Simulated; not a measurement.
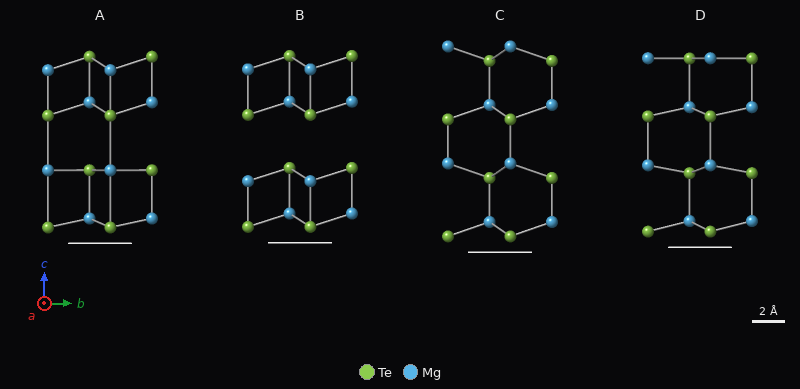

4 geometries from one relaxation of a slab of composition MgTe (cut from the P6_3mc phase), in shuffled order. Style: ball-and-stick. Shown: the cell of the calculation, outlined in the plane, without the vacuum, along the a axis.

Case: (0 0 1) slab, atoms relaxed. The slab is the (0 0 1) face of MgTe.

The calculation used an electronic-structure code, DFT PBEsol, scalar-relativistic, plane waves, PAW. (plane-wave cutoff 420 eV; k-point mesh 6 × 6 × 1; occupations gaussian; smearing width 0.05 eV; no spin polarisation; dipole correction; atoms relaxed in a fixed cell; force threshold 0.02 eV/Å; at most 60 steps)

### Put them in the order of the run, from the start to the converged end.

C, D, A, B. They are steps 0, 4, 8, 13, at +1.553 eV per cell of the calculation, +1.166 eV per cell of the calculation, +0.501 eV per cell of the calculation relative to the last. Over 13 geometry steps the energy falls by 1.553 eV per cell of the calculation. The largest force component goes from 0.61 to 0.012 eV/Å. The largest move relative to the structure's centre is that of a Mg atom, 1.45 Å along the normal (−c). By element the largest moves are Mg 1.45 Å, Te 0.63 Å. The cell doesn't change. Near-neighbour distances that change, for instance: Mg–Te 4.620 → 2.888 Å, Mg–Te 2.793 → 4.195 Å, Mg–Te 2.793 → 2.896 Å, Mg–Te 2.787 → 2.764 Å. New near contacts form: Mg–Te (4.62 → 2.89 Å), Mg–Te (4.62 → 2.90 Å). Near contacts open: Mg–Te (2.79 → 4.20 Å). Bond angles that change, for instance: Mg–Te–Mg 109.1° → 72.1°.

The PBEsol relaxation behind this (8 atoms in its input) took 5.4 min of wall time on one thread (processor not recorded). The command was `dft run input.yaml --threads 1 --pin off --max-ram 3072MiB --backend cpu --events-out ev --progress --plain --runs-dir out`. The program was a development build.
